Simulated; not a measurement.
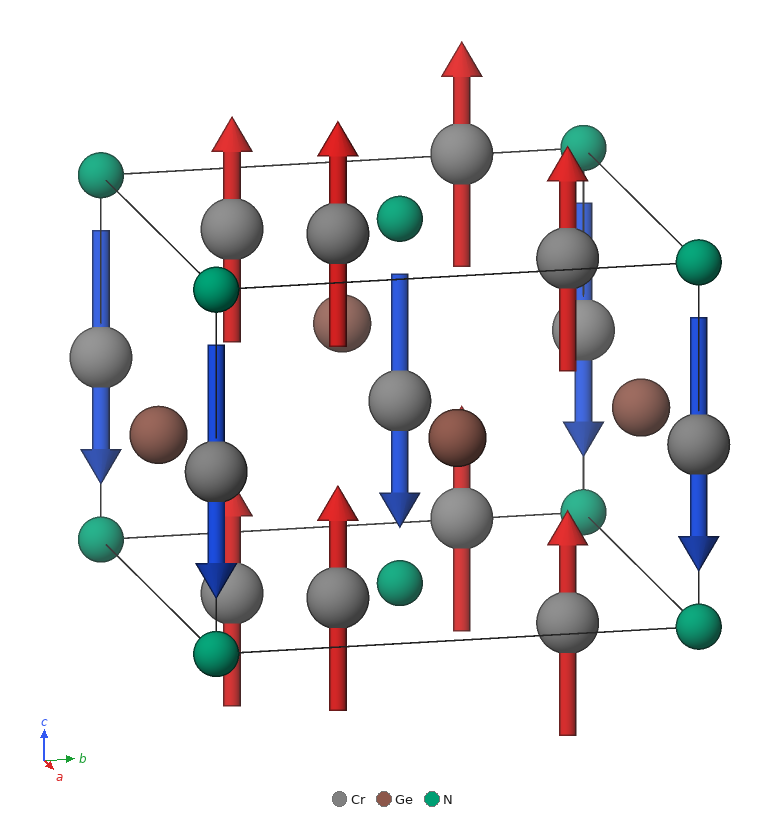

The image is a spheres-only drawing of a crystal, viewed slightly off an axis. One simulation cell is framed, with atoms on its boundary repeated. Arrows are the site magnetic moments above 0.25 μB (those induced on non-metal atoms are left out); longer means larger, and red and blue are up and down (without spin-orbit coupling the axis itself is arbitrary).

This is the state reached for Cr3GeN. Level of theory and settings: DFT PBE, scalar-relativistic, plane waves, PAW, a cutoff energy of 420 eV, 8×8×10 k-mesh, Gaussian smearing of 0.1 eV, collinear spins.

**What is the magnetic arrangement?**

Ferrimagnetic (within this cell). Site moments: 4 Cr +0.9 μB and 2 Cr −1.3 μB. The net spin moment of the whole cell is 1.2 μB, including what lies between the atoms and on sites without an arrow.

Its origin is a structure as deposited in the Crystallography Open Database. The picture shows the end point of a geometry optimisation with the program, DFT PBE, scalar-relativistic, plane waves, PAW.

The PBE cell relaxation behind this (10 atoms in its input) took 18 min of wall time on one thread of virtual AMD Turin (Zen 5), with a peak memory of 1.4 GiB. Command: `dft run input.yaml --threads 1 --pin off --max-ram 2560MiB --backend cpu --events-out ev --progress --plain --runs-dir out`. The host was shared, and the program was a development build.
